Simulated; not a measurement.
Te2Mo

```
Te Mo
1.0
     1.75910   -3.04685    0.00000
     1.75910    3.04685    0.00000
     0.00000    0.00000   13.97360
Te Mo
4 2
Direct
  0.66667 0.33333 0.62100
  0.33333 0.66667 0.12100
  0.66667 0.33333 0.87900
  0.33333 0.66667 0.37900
  0.67244 0.35490 0.25344
  0.33333 0.66667 0.75000
```

Space group P1; changed on purpose from its base cell (atom 5 (Mo) moved +0.083 A along Cartesian [1 1 1]); not relaxed (largest force 1.4 eV/Å); computed pressure about −3 GPa in this cell; computed without spin polarisation.

All numbers below come from DFT LDA, scalar-relativistic, plane waves, PAW.

**What will maps of the valence pseudo-density and electron localisation function show?**

Te–Mo (2.65 Å): the density is about 0.5 e/Å³ at the midpoint; the ELF is about 0.55 at the midpoint.
Te–Mo (2.71 Å): ρ is about 0.45 e/Å³ halfway; the ELF is about 0.55 at the midpoint.

**Does the calculation make it a metal, or give it a gap?**

It is gapped, with a Kohn–Sham gap of 0.68 eV on the k-point mesh, an upper bound to the gap of this method.

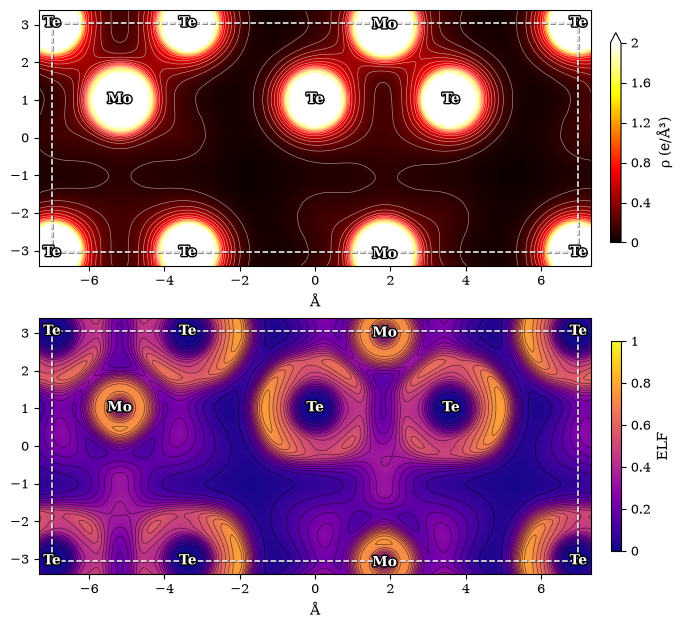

Computed valence pseudo-density and electron localisation function on the (110) plane of the conventional cell, in this order. 

The density is the valence pseudo-density of a PAW calculation; it isn't the true density close to the nuclei.

A run of the LDA single point behind this (6 atoms in its input) took 86 s on 2 threads of Arm Neoverse V1, with a peak memory of 0.98 GiB. The command was `dft run input.yaml --threads 2 --pin off --max-ram 5120MiB --backend cpu --events-out ev --progress --plain --runs-dir out`. The host was shared, so the time is rough. The program was a development build.
